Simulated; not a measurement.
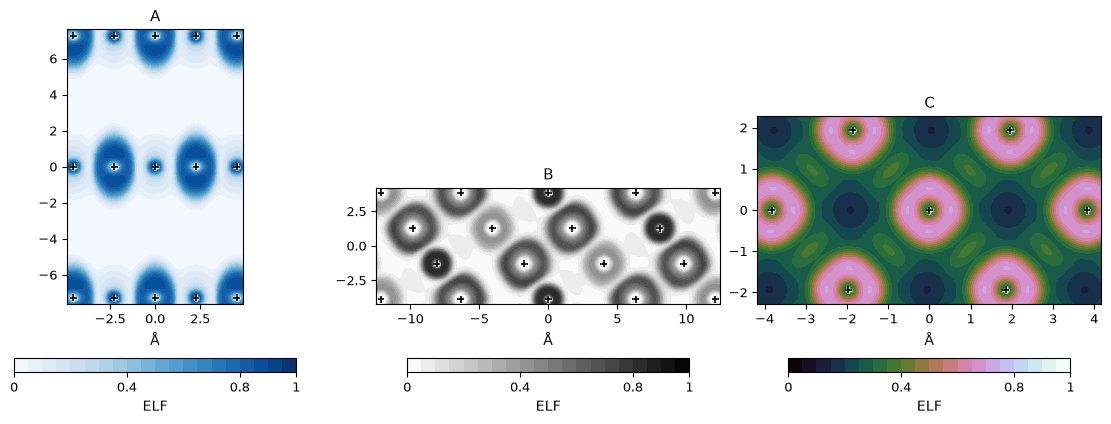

The ELF of 3 systems, each on a plane through atoms (crosses mark nuclei in the plane).

The calculation used an electronic-structure code, Kohn-Sham DFT of a periodic cell, PBE, built-in PAW.

System 1: CuCl2, the (101) plane of the conventional cell. Space group I4/mmm; a cell that goes back to a database of computed crystals (as listed there, or changed since), not necessarily the ambient phase.

```cif
data_structure
_symmetry_space_group_name_H-M 'P 1'
_symmetry_Int_Tables_number 1
_cell_length_a 4.5396
_cell_length_b 4.5396
_cell_length_c 13.8107
_cell_angle_alpha 90.000
_cell_angle_beta 90.000
_cell_angle_gamma 90.000
_cell_volume 284.61
loop_
_atom_site_label
_atom_site_type_symbol
_atom_site_fract_x
_atom_site_fract_y
_atom_site_fract_z
_atom_site_occupancy
Cu1 Cu 0.00000 0.00000 0.00000 1
Cu2 Cu 0.50000 0.50000 0.50000 1
Cl1 Cl 0.50000 0.00000 0.00000 1
Cl2 Cl 0.00000 0.50000 0.50000 1
Cl3 Cl 0.00000 0.50000 0.00000 1
Cl4 Cl 0.50000 0.00000 0.50000 1
```

System 2: Ir, the (010) plane of the standardised cell. Space group P-1; changed on purpose from its base cell (cell strained at random at fixed volume); computed pressure about 12 GPa in this cell.

```
Ir
1.0
    -0.01032    0.05354    3.82431
     3.80710   -0.00774   -0.01032
     0.00129    1.90483   -1.88539
Ir
2
Direct
  0.00000 0.50000 0.50000
  0.50000 0.00000 0.50000
```

System 3: GdTlTe2, the (110) plane of the conventional cell. Space group R-3m; a cell that goes back to a database of computed crystals (as listed there, or changed since), not necessarily the ambient phase; spin-polarised.

### Which map belongs to which system?

Panel A is system 1, CuCl2: the plane holds Cu and Cl. Cu–Cl (2.27 Å): the ELF peaks at about 0.80 in the valence shell of Cl, 0.7 Å from its nucleus, and is about 0.40 at the midpoint. Panel B is system 3, GdTlTe2: the plane holds Tl, Gd and Te. Gd–Te (3.11 Å): the ELF peaks at about 0.70 in the valence shell of Te, 1.3 Å from its nucleus, and drops to about 0.20 between the two atoms. Panel C is system 2, Ir: the plane holds Ir. Ir–Ir (2.68 Å): the ELF is about 0.35 at the midpoint.

Time and hardware: 3 timed runs behind this (PBE single point) took 6.8 to 37 s of wall time each, on 1 to 2 threads of various Arm Neoverse and Intel Xeon processors. Launch command of the longest: `dft run input.yaml --threads 2 --pin off --max-ram 5120MiB --backend cpu --events-out ev --progress --plain --runs-dir out`. The hosts were shared, so the times are rough. The program was a development build.
